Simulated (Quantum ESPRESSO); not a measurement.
# Single-point calculation, with input and output: TiO2 (part 1 of 2)

System: TiO2 (12 atoms in the cell).
Method: Kohn-Sham DFT of a periodic cell, LDA, GBRV 1.5 LDA, no spin polarisation (Quantum ESPRESSO 7.5).

The structure derives from a Materials Project entry. The volume is scaled by 0.94.

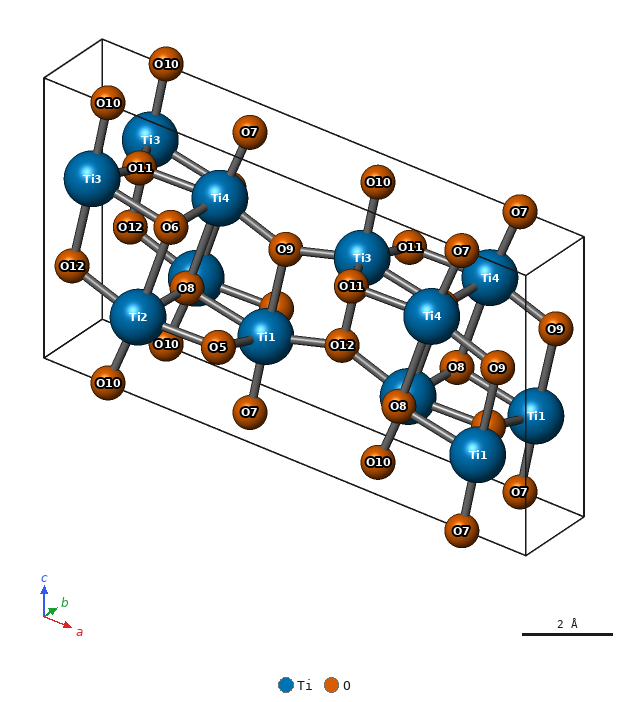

The structure as given in the input (ball-and-stick view of the cell 2 times as large as that of the calculation, set on its symmetry axes, seen slightly off an axis; atoms are numbered from 1 in the order of the input). An atom can appear more than once, as a periodic image.

**Summary**

```json
{"quantity": "outcome", "value": "converged"}
{"quantity": "space group (tolerance 0.01 Å)", "value": "C2/m (12)"}
{"quantity": "electrons treated", "value": "96"}
{"quantity": "free energy", "value": "−10025.4279 eV"}
{"quantity": "Fermi energy", "value": "7.766 eV"}
{"quantity": "gap on the k-point mesh", "value": "2.88 eV"}
{"quantity": "pressure", "value": "1.33 GPa"}
{"quantity": "hardware", "value": "2 threads of Intel Xeon (Granite Rapids), 192 GiB of memory available, shared host"}
{"quantity": "wall time", "value": "53 s (CPU time 1.7 min)"}
{"quantity": "peak memory", "value": "0.62 GiB"}
```

Notes on the run: negative rho. Points of doubt noted for this run: coarse mesh.

**Input**
```
&CONTROL
  calculation = 'scf'
  prefix = 'pwscf'
  outdir = './tmp'
  pseudo_dir = './pseudo'
  tstress = .true.
  disk_io = 'nowf'
/
&SYSTEM
  ibrav = 0
  nat = 12
  ntyp = 2
  ecutwfc = 45
  ecutrho = 360
  nbnd = 62
  occupations = 'smearing'
  smearing = 'fd'
  degauss = 0.00367493
/
&ELECTRONS
  conv_thr = 2.4d-09
  electron_maxstep = 120
  mixing_beta = 0.5
/
ATOMIC_SPECIES
Ti    47.8670 ti_lda_v1.4.uspp.F.UPF
O     15.9990 o_lda_v1.2.uspp.F.UPF
CELL_PARAMETERS angstrom
   6.0279587373   -1.8450195788    0.0000000000
   6.0279587373    1.8450195788    0.0000000000
  -1.8889614683    0.0000000000    6.1997680296
ATOMIC_POSITIONS crystal
Ti     0.9000710000    0.9000710000    0.2896020000
Ti     0.1952860000    0.1952860000    0.2837620000
Ti     0.0999290000    0.0999290000    0.7103980000
Ti     0.8047140000    0.8047140000    0.7162380000
O      0.3619310000    0.3619310000    0.2933970000
O      0.2634885000    0.2634885000    0.6525000000
O      0.8671885000    0.8671885000    0.9952910000
O      0.7365115000    0.7365115000    0.3475000000
O      0.9416475000    0.9416475000    0.6300210000
O      0.1328115000    0.1328115000    0.0047090000
O      0.6380690000    0.6380690000    0.7066030000
O      0.0583525000    0.0583525000    0.3699790000
K_POINTS automatic
4 4 2 0 0 0
```

Command:
```bash
OMP_NUM_THREADS=1 mpirun -n 2 pw.x -nk 2 -in pw.in > pw.out
```

**Log**
```
This program is part of the open-source Quantum ESPRESSO suite
     for quantum simulation of materials; please cite
         "P. Giannozzi et al., J. Phys.:Condens. Matter 21 395502 (2009);
         "P. Giannozzi et al., J. Phys.:Condens. Matter 29 465901 (2017);
         "P. Giannozzi et al., J. Chem. Phys. 152 154105 (2020);
          URL
     in publications or presentations arising from this work. More details at

     Message from routine setup:
     using ibrav=0 with symmetry is DISCOURAGED, use correct ibrav instead

     K-points division:     npool     =       2
     Subspace diagonalization in iterative solution of the eigenvalue problem:
     a serial algorithm will be used

     G-vector sticks info
     --------------------
     sticks:   dense  smooth     PW     G-vecs:    dense   smooth      PW
     Sum        2265    1135    355               107291    37923    6509

     Using Slab Decomposition

     bravais-lattice index     =            0
     lattice parameter (alat)  =      11.9128  a.u.
     unit-cell volume          =     930.6219 (a.u.)^3
     number of atoms/cell      =           12
     number of atomic types    =            2
     number of electrons       =        96.00
     number of Kohn-Sham states=           62
     kinetic-energy cutoff     =      45.0000  Ry
     charge density cutoff     =     360.0000  Ry
     scf convergence threshold =      2.4E-09
     mixing beta               =       0.5000
     number of iterations used =            8  plain     mixing
     Exchange-correlation= SLA  PZ   NOGX NOGC
                           (   1   1   0   0   0   0   0)

     celldm(1)=  11.912829  celldm(2)=   0.000000  celldm(3)=   0.000000
     celldm(4)=   0.000000  celldm(5)=   0.000000  celldm(6)=   0.000000

     crystal axes: (cart. coord. in units of alat)
               a(1) = (   0.956212  -0.292675   0.000000 )
               a(2) = (   0.956212   0.292675   0.000000 )
               a(3) = (  -0.299645   0.000000   0.983466 )

     reciprocal axes: (cart. coord. in units 2 pi/alat)
               b(1) = (  0.522897 -1.708382  0.159317 )
               b(2) = (  0.522897  1.708382  0.159317 )
               b(3) = ( -0.000000  0.000000  1.016812 )

     PseudoPot. # 1 for Ti read from file:
     ti_lda_v1.4.uspp.F.UPF
     Pseudo is Ultrasoft + core correction, Zval = 12.0
     Generated by new atomic code, or converted to UPF format
     Using radial grid of  851 points,  6 beta functions with:
                l(1) =   0
                l(2) =   0
                l(3) =   1
                l(4) =   1
                l(5) =   2
                l(6) =   2
     Q(r) pseudized with  6 coefficients,  rinner =    1.000   1.000   1.000
                                                       1.000   1.000

     PseudoPot. # 2 for O  read from file:
     o_lda_v1.2.uspp.F.UPF
     Pseudo is Ultrasoft + core correction, Zval =  6.0
     Generated by new atomic code, or converted to UPF format
     Using radial grid of  737 points,  5 beta functions with:
                l(1) =   0
                l(2) =   0
                l(3) =   1
                l(4) =   1
                l(5) =   2
     Q(r) pseudized with  8 coefficients,  rinner =    0.900   0.900   0.900
                                                       0.900   0.900

     atomic species   valence    mass     pseudopotential
     Ti               12.00    47.86700     Ti( 1.00)
     O                 6.00    15.99900     O ( 1.00)

      4 Sym. Ops., with inversion, found

   Cartesian axes

     site n.     atom                  positions (alat units)
         1        Ti     tau(   1) = (   1.6345398  -0.0000000   0.2848138  )
         2        Ti     tau(   2) = (   0.2884418   0.0000000   0.2790703  )
         3        Ti     tau(   3) = (  -0.0217606  -0.0000000   0.6986524  )
         4        Ti     tau(   4) = (   1.3243374   0.0000000   0.7043958  )
         5        O      tau(   5) = (   0.6042507   0.0000000   0.2885460  )
         6        O      tau(   6) = (   0.3083834   0.0000000   0.6417117  )
         7        O      tau(   7) = (   1.3601983   0.0000000   0.9788350  )
         8        O      tau(   8) = (   1.3043958   0.0000000   0.3417545  )
         9        O      tau(   9) = (   1.6120468   0.0000000   0.6196043  )
        10        O      tau(  10) = (   0.2525809   0.0000000   0.0046311  )
        11        O      tau(  11) = (   1.0085285  -0.0000000   0.6949201  )
        12        O      tau(  12) = (   0.0007324   0.0000000   0.3638618  )

     number of k points=    14  Fermi-Dirac smearing, width (Ry)=  0.0037
                       cart. coord. in units 2pi/alat
        k(    1) = (   0.0000000   0.0000000   0.0000000), wk =   0.0625000
        k(    2) = (   0.0000000   0.0000000  -0.5084059), wk =   0.0625000
        k(    3) = (   0.1307241   0.4270956   0.0398294), wk =   0.2500000
        k(    4) = (   0.1307241   0.4270956  -0.4685765), wk =   0.2500000
        k(    5) = (  -0.2614483  -0.8541911  -0.0796587), wk =   0.1250000
        k(    6) = (  -0.2614483  -0.8541911  -0.5880647), wk =   0.1250000
        k(    7) = (   0.2614483   0.0000000   0.0796587), wk =   0.1250000
        k(    8) = (   0.2614483   0.0000000  -0.4287472), wk =   0.1250000
        k(    9) = (  -0.1307241  -1.2812867  -0.0398294), wk =   0.2500000
        k(   10) = (  -0.1307241  -1.2812867  -0.5482353), wk =   0.2500000
        k(   11) = (   0.0000000  -0.8541911   0.0000000), wk =   0.1250000
        k(   12) = (   0.0000000  -0.8541911  -0.5084059), wk =   0.1250000
        k(   13) = (  -0.5228965   0.0000000  -0.1593175), wk =   0.0625000
        k(   14) = (  -0.5228965   0.0000000  -0.6677234), wk =   0.0625000

     Dense  grid:   107291 G-vectors     FFT dimensions: (  72,  72,  75)

     Smooth grid:    37923 G-vectors     FFT dimensions: (  54,  54,  54)

     Check: negative core charge=   -0.000011

     Initial potential from superposition of free atoms

     starting charge      91.9998, renormalised to      96.0000

     negative rho (up, down):  3.256E-03 0.000E+00
     Starting wfcs are   72 randomized atomic wfcs

     Self-consistent Calculation

     iteration #  1     ecut=    45.00 Ry     beta= 0.50
     Davidson diagonalization with overlap
     ethr =  1.00E-02,  avg # of iterations =  2.0

     negative rho (up, down):  4.841E-03 0.000E+00

     total energy              =    -735.92686372 Ry
     estimated scf accuracy    <       2.16143508 Ry

     iteration #  2     ecut=    45.00 Ry     beta= 0.50
     Davidson diagonalization with overlap
     ethr =  2.25E-03,  avg # of iterations =  4.9

     negative rho (up, down):  3.087E-03 0.000E+00

     total energy              =    -735.78650058 Ry
     estimated scf accuracy    <       5.87749980 Ry

     iteration #  3     ecut=    45.00 Ry     beta= 0.50
     Davidson diagonalization with overlap
     ethr =  2.25E-03,  avg # of iterations =  3.5

     negative rho (up, down):  3.057E-03 0.000E+00

     total energy              =    -736.83943811 Ry
     estimated scf accuracy    <       0.22457386 Ry

     iteration #  4     ecut=    45.00 Ry     beta= 0.50
     Davidson diagonalization with overlap
     ethr =  2.34E-04,  avg # of iterations =  2.3

     negative rho (up, down):  3.105E-03 0.000E+00

     total energy              =    -736.84264206 Ry
     estimated scf accuracy    <       0.06903679 Ry

     iteration #  5     ecut=    45.00 Ry     beta= 0.50
     Davidson diagonalization with overlap
     ethr =  7.19E-05,  avg # of iterations =  3.1

     negative rho (up, down):  3.066E-03 0.000E+00

     total energy              =    -736.85452991 Ry
     estimated scf accuracy    <       0.00271469 Ry

     iteration #  6     ecut=    45.00 Ry     beta= 0.50
     Davidson diagonalization with overlap
     ethr =  2.83E-06,  avg # of iterations =  7.3

     negative rho (up, down):  3.051E-03 0.000E+00

     total energy              =    -736.85512807 Ry
     estimated scf accuracy    <       0.00189271 Ry

     iteration #  7     ecut=    45.00 Ry     beta= 0.50
     Davidson diagonalization with overlap
     ethr =  1.97E-06,  avg # of iterations =  6.8

     negative rho (up, down):  3.035E-03 0.000E+00

     total energy              =    -736.85530464 Ry
     estimated scf accuracy    <       0.00020210 Ry

     iteration #  8     ecut=    45.00 Ry     beta= 0.50
     Davidson diagonalization with overlap
     ethr =  2.11E-07,  avg # of iterations =  3.6

     negative rho (up, down):  3.033E-03 0.000E+00

     total energy              =    -736.85534988 Ry
     estimated scf accuracy    <       0.00005823 Ry

     iteration #  9     ecut=    45.00 Ry     beta= 0.50
     Davidson diagonalization with overlap
     ethr =  6.07E-08,  avg # of iterations =  2.2

     negative rho (up, down):  3.036E-03 0.000E+00

     total energy              =    -736.85535712 Ry
     estimated scf accuracy    <       0.00000791 Ry

     iteration # 10     ecut=    45.00 Ry     beta= 0.50
     Davidson diagonalization with overlap
     ethr =  8.24E-09,  avg # of iterations =  2.1

     negative rho (up, down):  3.037E-03 0.000E+00

     total energy              =    -736.85535775 Ry
     estimated scf accuracy    <       0.00000089 Ry

     iteration # 11     ecut=    45.00 Ry     beta= 0.50
     Davidson diagonalization with overlap
     ethr =  9.25E-10,  avg # of iterations =  3.9

     negative rho (up, down):  3.038E-03 0.000E+00

     total energy              =    -736.85535793 Ry
     estimated scf accuracy    <       0.00000007 Ry

     iteration # 12     ecut=    45.00 Ry     beta= 0.50
     Davidson diagonalization with overlap
     ethr =  7.55E-11,  avg # of iterations =  2.9

     negative rho (up, down):  3.038E-03 0.000E+00

     total energy              =    -736.85535794 Ry
     estimated scf accuracy    <       0.00000002 Ry

     iteration # 13     ecut=    45.00 Ry     beta= 0.50
     Davidson diagonalization with overlap
     ethr =  2.16E-11,  avg # of iterations =  2.2

     negative rho (up, down):  3.038E-03 0.000E+00
```
